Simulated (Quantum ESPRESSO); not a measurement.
System: BaTiO₃, space group R3m, 5 atoms in the primitive cell. The cell is scaled at fixed shape and fractional positions. At 12.84 Å³/atom, a = 5.655 Å, c = 6.955 Å (hexagonal axes). Computed with Quantum ESPRESSO: LDA, GBRV 1.5 LDA, no spin polarisation, no spin-orbit coupling, 7×7×7 k mesh, 612 eV cutoff.

At 12.84 Å³/atom the direct gap is 2.71 eV (Γ).

Question: How does this gap move from 12.07 Å³/atom to 13.61 Å³/atom?

Answer: Γ falls by 0.20 eV. A straight line against ln V has a slope of −1.7 eV at Γ.

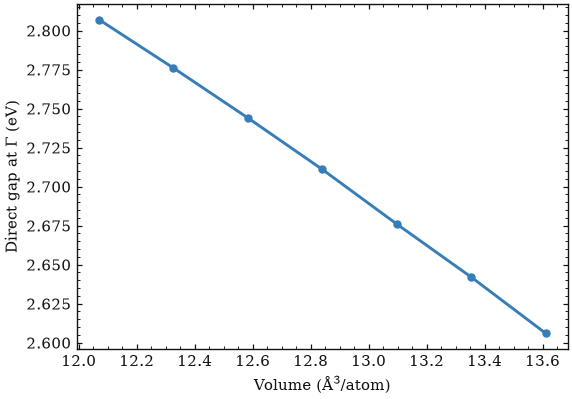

Direct gap at Γ.

| volume | Γ (eV) | pressure (GPa) |
| --- | --- | --- |
| 12.07 Å³/atom | 2.81 | 7.2 |
| 12.33 Å³/atom | 2.78 | 2.7 |
| 12.58 Å³/atom | 2.74 | −1.2 |
| 12.84 Å³/atom | 2.71 | −4.8 |
| 13.10 Å³/atom | 2.68 | −7.9 |
| 13.35 Å³/atom | 2.64 | −10.7 |
| 13.61 Å³/atom | 2.61 | −13.3 |

The smallest gap over all k points computed is 2.56, 2.51, 2.45, 2.40, 2.35, 2.30 and 2.25 eV in turn; it lies up to 0.36 eV under the lowest value plotted. LDA, GGA and most meta-GGA functionals understate gaps. A mesh with an odd division misses points of the zone boundary, where a smaller gap can lie.

Time and hardware: 7 timed runs behind this (LDA single point; inputs of 5 atoms) needed 30 to 61 s of wall time each (median 40 s), on 2 MPI ranks of Intel Xeon Platinum 8259CL (Skylake/Cascade Lake). Launch command: `OMP_NUM_THREADS=1 mpirun -n 2 pw.x -nk 2 -in pw.in > pw.out`. The hosts were shared with other jobs, which can slow a run. The version of Quantum ESPRESSO was 7.5.
